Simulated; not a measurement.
Nb6AlGe

Space group Pm-3. The cell comes from a database of computed structures, not from a measurement.

The calculation's input:

```
crystal:
  lattice:
    - [5.193789, 0.0, 0.0]
    - [0.0, 5.193789, 0.0]
    - [0.0, 0.0, 5.193789]
  atoms:
    - { symbol: Al, position: [0.5, 0.5, 0.5] }
    - { symbol: Nb, position: [0.0, 0.5, 0.74995] }
    - { symbol: Nb, position: [0.5, 0.25005, 0.0] }
    - { symbol: Nb, position: [0.74995, 0.0, 0.5] }
    - { symbol: Nb, position: [0.0, 0.5, 0.25005] }
    - { symbol: Nb, position: [0.5, 0.74995, 0.0] }
    - { symbol: Nb, position: [0.25005, 0.0, 0.5] }
    - { symbol: Ge, position: [0.0, 0.0, 0.0] }
basis:
  ecutwfc: 420
  fft_grid_basis: typed
kpoints:
  mp_grid: { grid: [8, 8, 8] }
hamiltonian:
  xc: pbe
  pseudopotentials: { kind: paw }
scf:
  occupations: { method: gaussian, width: 0.05 }
output:
  forces: true
  stress: true
  eigenvalues: true
  bader: true
  write_density: true
  volumetric_format: npy
  elf: true
```

Launched as:

```sh
dft run input.yaml --threads 2 --pin off --max-ram 4096MiB --backend cpu --events-out ev --progress --plain --runs-dir out
```

The picture shows the conventional cell (a = 5.19 Å, b = 5.19 Å, c = 5.19 Å, α = 90.00°, β = 90.00°, γ = 90.00°).

All numbers below come from DFT PBE, scalar-relativistic, plane waves, PAW.

**What will a map of ρ − Σ ρ(atoms) show?**

Nb–Nb (2.60 Å): Δρ is +0.09 e/Å³ at the midpoint, where it peaks: a build-up of bond charge.
- Al–Nb (2.90 Å): Δρ is +0.011 e/Å³ at the midpoint.
- Ge–Nb (2.90 Å): Δρ is +0.008 e/Å³ at the midpoint.
- Over the whole cell, outside the masked cores, the largest gain, 0.11 e/Å³, lies 1.3 Å from a niobium nucleus, and the largest loss lies at the edge of the masked core of Nb.
- In all about 0.36 e an atom is rearranged against the free atoms.
- Bader charges: Al −0.03, Nb +0.18 and Ge −1.06 e. Among metals such charges hang on how the charge between the atoms is shared out.

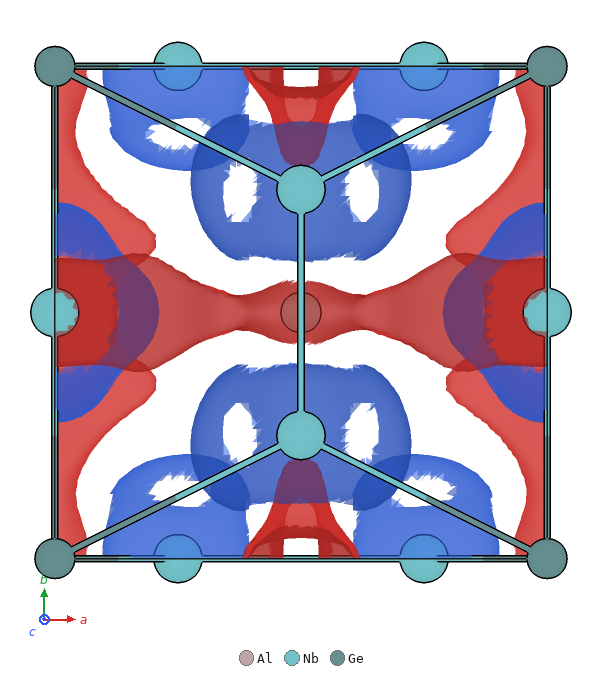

Computed deformation density: red surfaces at +0.05 and blue ones at −0.05 e/Å³, in the conventional cell seen along the c axis (the regions close to the nuclei are left out).

Cores are masked to 0.8 Å (Al), 1.0 Å (Nb) and 0.8 Å (Ge).

Core electrons are frozen (PAW), so the fields are smoothed inside the atomic spheres.

The run behind this (8 atoms in its input) took 55 s of wall time on 2 threads of Arm Neoverse N1, with a peak memory of 0.57 GiB. The host was shared, so the time is rough. The program was a development build.
